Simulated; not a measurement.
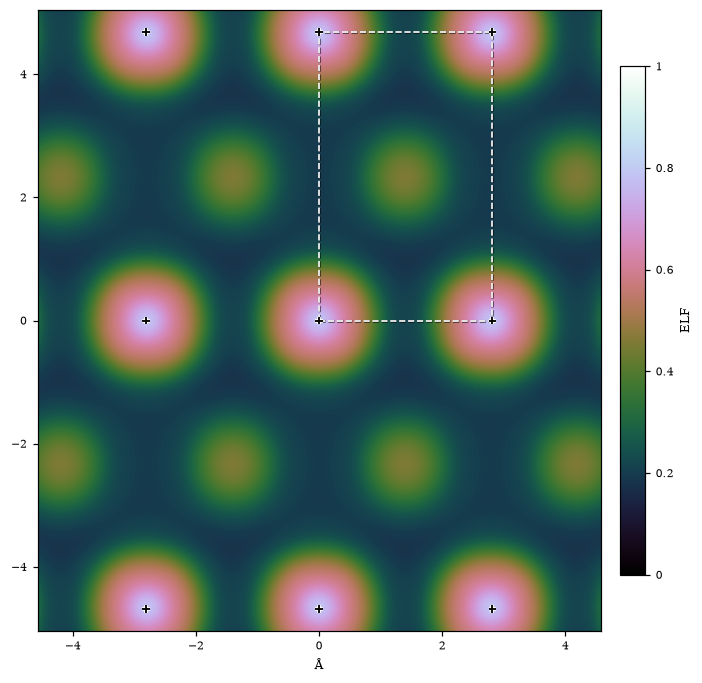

The ELF on a plane through atoms (crosses mark nuclei in the plane).

All numbers below come from DFT PBE, scalar-relativistic, plane waves, PAW.

Candidates:
A. Ag, a = 2.93 Å, b = 2.93 Å, c = 4.81 Å, α = 90.00°, β = 90.00°, γ = 120.00°. Space group P6₃/mmc.
B. HfS (slab), a = 3.45 Å, b = 5.89 Å, c = 25.20 Å, α = 90.00°, β = 90.00°, γ = 90.00°. 
C. Au, a = 2.81 Å, b = 2.81 Å, c = 4.69 Å, α = 90.00°, β = 90.00°, γ = 120.00°. Space group P6₃/mmc; computed pressure about 22 GPa in this cell.

### Which system is this?

Candidate C: Au on the (010) plane of the conventional cell, which holds Au. Au–Au (2.81 Å): the ELF is about 0.20 at the midpoint: no shared electron pair shows on this line.

Cost: 3 timed runs behind this (inputs of 2 to 14 atoms) took 20 s to 8.4 min of wall time each, on one thread of Intel Xeon 6975P-C (Granite Rapids). The hosts were shared, so the times are rough. The program was a development build.
